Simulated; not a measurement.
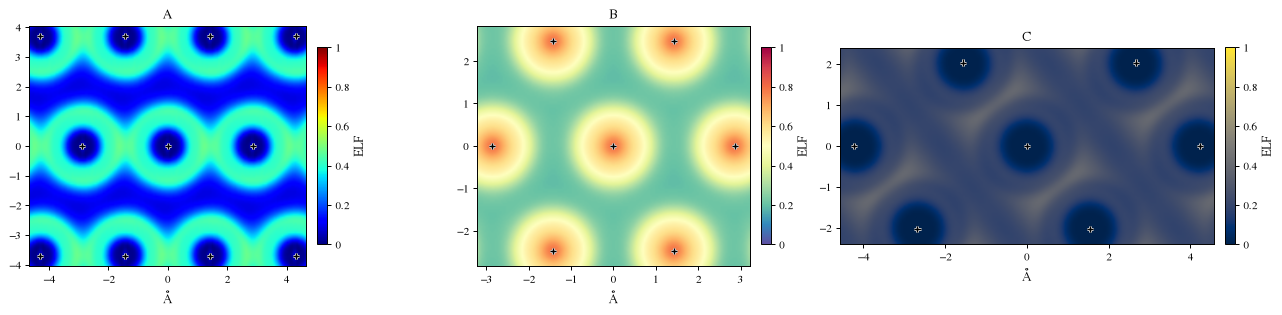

The ELF of 3 systems, each on a plane through atoms (crosses mark nuclei in the plane).

Method: DFT PBEsol, scalar-relativistic, plane waves, PAW.

System 1: Zn, the (011̄) plane of the calculation cell. Space group I4/mmm; a cell that goes back to a database of computed crystals (as listed there, or changed since), not necessarily the ambient phase.

System 2: Au, the (11̄0) plane of the calculation cell. Space group P6₃/mmc.

```xyz
8
Lattice="1.4326 -2.4813 -4.7906 1.4326 -2.4813 4.7906 -5.7304 0.0000 0.0000" Properties=species:S:1:pos:R:3 pbc="T T T"
Au    0.0000   -3.3085   -1.1976
Au   -1.4326   -0.8271   -1.1976
Au   -2.8652   -3.3085   -1.1976
Au   -4.2978   -0.8271   -1.1976
Au    0.0000   -1.6542    1.1976
Au    1.4326   -4.1355    1.1976
Au   -2.8652   -1.6542    1.1976
Au   -1.4326   -4.1355    1.1976
```

System 3: Ge, the (110) plane of the conventional cell. Space group Imma; a structure from a database of computed crystals, not necessarily the ambient phase; changed on purpose from its base cell (strain +0.015 along x and y, +0.000 along z, atoms carried along); computed pressure about −4 GPa in this cell.

```yaml
crystal:
  lattice:
    - [5.06667, 0.00000, 0.00000]
    - [0.00000, 5.38125, 0.00000]
    - [0.00000, 0.00000, 2.87389]
  atoms:
    - { symbol: Ge, position: [0.50000, 0.25000, 0.43594] }
    - { symbol: Ge, position: [0.00000, 0.75000, 0.93594] }
    - { symbol: Ge, position: [0.00000, 0.25000, 0.06406] }
    - { symbol: Ge, position: [0.50000, 0.75000, 0.56406] }
```

Q: Which map belongs to which system?

A: Panel A is system 3, Ge: the plane holds Ge. Ge–Ge (2.87 Å): the ELF is about 0.45 at the midpoint. Panel B is system 2, Au: the plane holds Au. Au–Au (2.87 Å): the ELF is about 0.20 at the midpoint; no localised pair shows between them. Panel C is system 1, Zn: the plane holds Zn. Zn–Zn (2.56 Å): the ELF is about 0.35 at the midpoint.

Wall times: PBEsol cell relaxation (4 atoms), 32 s; PBEsol single point (2 runs, 2 to 8 atoms), 24 s to 2.7 min each. They ran on one thread of Intel Xeon 6975P-C (Granite Rapids). Launch command: `dft run input.yaml --threads 1 --pin off --max-ram 2560MiB --backend cpu --events-out ev --progress --plain --runs-dir out`. The times give a sense of scale, and aren't a controlled comparison. The hosts were shared, and the program was a development build.
